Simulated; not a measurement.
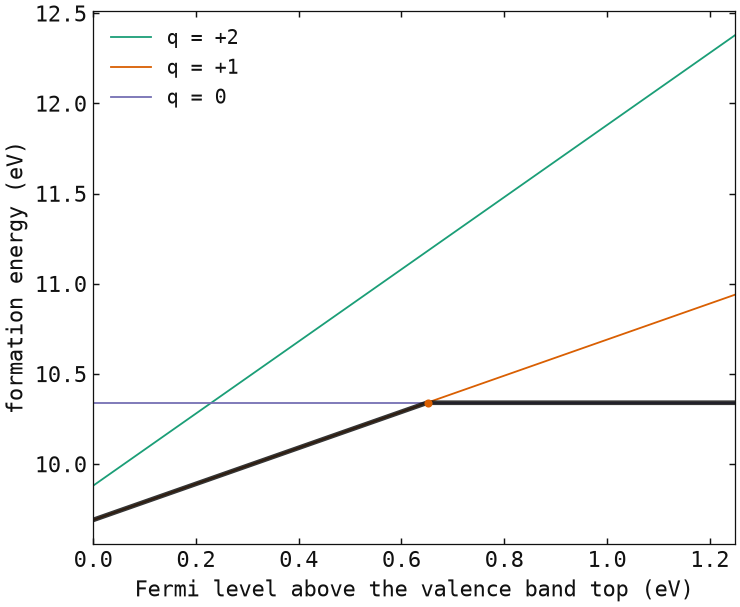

The plot gives the computed formation energy of each charge state against the Fermi level for interstitial (added P) in BP. The thick line follows the lowest charge state; the axis spans the host's computed gap.

Cell as given: a = 3.216 Å, b = 3.216 Å, c = 3.216 Å, α = 60.00°, β = 60.00°, γ = 60.00°; 2 atoms.

Method: charge states of a point defect in a periodic supercell, each relaxed, energies over the elements' standard states with the Fermi level at the host's valence band top, point-charge and potential alignment terms added, no band filling term, levels over that top; plane waves with PAW datasets; energies extrapolated to zero smearing. Level: PBE, allowed.

- host atoms in supercell: 16
- wave cutoff: 420 eV
- k mesh: 3×3×3
- occupations: Gaussian
- smearing width: 0.01 eV
- k shift: (0, 0, 0) (mesh steps)
- start displacement: 0 Å
- defect kind: interstitial
- added element: P
- defect place: (0.5, 0.5, 0.5) (fraction of the host cell vector)
- host gap: 1.249 eV
- static dielectric xx yy zz: (9.26, 9.26, 9.26)

Where do the charge transition levels lie?

Answer. The stable charge changes at 0.65 eV (+1/0) above the valence band top.

Which charge is stable in p-type, intrinsic and n-type conditions?

Answer. Of the charges run, the lowest is +1 at the valence band top, +1 at mid-gap and 0 at the conduction band bottom, 1.25 eV higher.

What is the formation energy at mid-gap?

Answer. With the Fermi level at mid-gap the formation energy is 10.3 eV against the elements' standard states.

Keep in mind: bands overlap; charged cell in a neutralising background; coarse k mesh; fractional moment from partly filled bands; narrow smearing for a metal; potential alignment in doubt; small supercell; starting moments lost; symmetry that the supercell leaves at the site kept.

Wall time of the runs: PBE single point (16 atoms), 1.8 s; PBE relaxation (3 runs, 17 atoms), 6.8 to 35 s each. They ran on 4 threads of Arm Neoverse N1. Launch command: `dft run input.yaml --threads 4 --pin off --max-ram 8192MiB --backend cpu --events-out ev --progress --plain --runs-dir out`. This isn't a like-for-like benchmark. The machines were shared with other jobs. The program was a development build.
